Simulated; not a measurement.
Given this structure:

```cif
data_structure
_symmetry_space_group_name_H-M 'P 1'
_symmetry_Int_Tables_number 1
_cell_length_a 4.7124
_cell_length_b 4.7124
_cell_length_c 5.2360
_cell_angle_alpha 90.000
_cell_angle_beta 90.000
_cell_angle_gamma 90.000
_cell_volume 116.27
loop_
_atom_site_label
_atom_site_type_symbol
_atom_site_fract_x
_atom_site_fract_y
_atom_site_fract_z
_atom_site_occupancy
K1 K 0.00000 0.00000 0.00000 1
K2 K 0.50000 0.50000 0.50000 1
```

Q: Describe what this structure looks like.

A: The element is potassium. The structure has I4/mmm (No. 139) symmetry and a body-centred tetragonal lattice. The cell holds two atoms. K is coordinated by eight K in a cubic arrangement at 4.24 Å. The bonds build a three-dimensional framework.

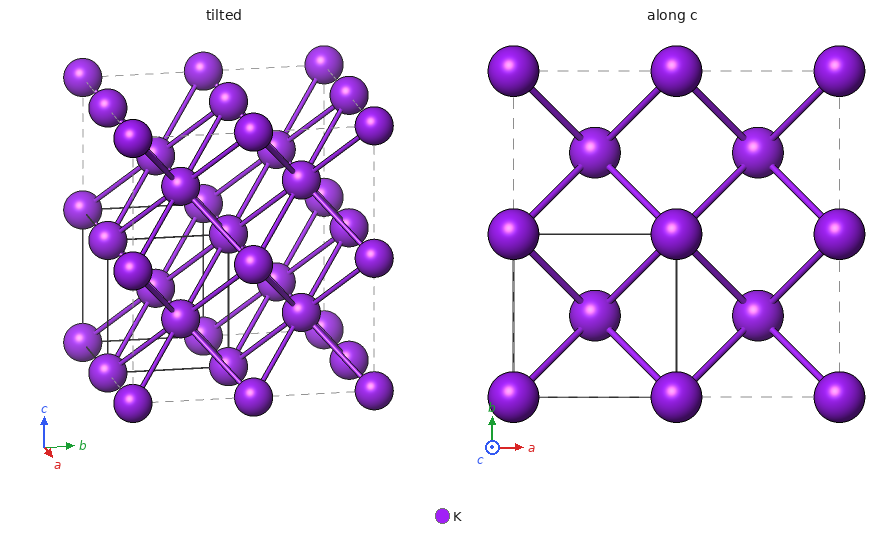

Structure drawing (ball-and-stick), viewed slightly off an axis and along the c axis. The drawing covers 2×2×2 cells, and the solid lines enclose one conventional unit cell.

The structure was taken from a measured structure from the Crystallography Open Database. The cell was then strained or its atoms displaced on purpose. A calculation with the program used it as input.

Time and hardware: the PBEsol single point behind this needed 4.7 s of wall time on one thread (processor not recorded). The program was a development build.
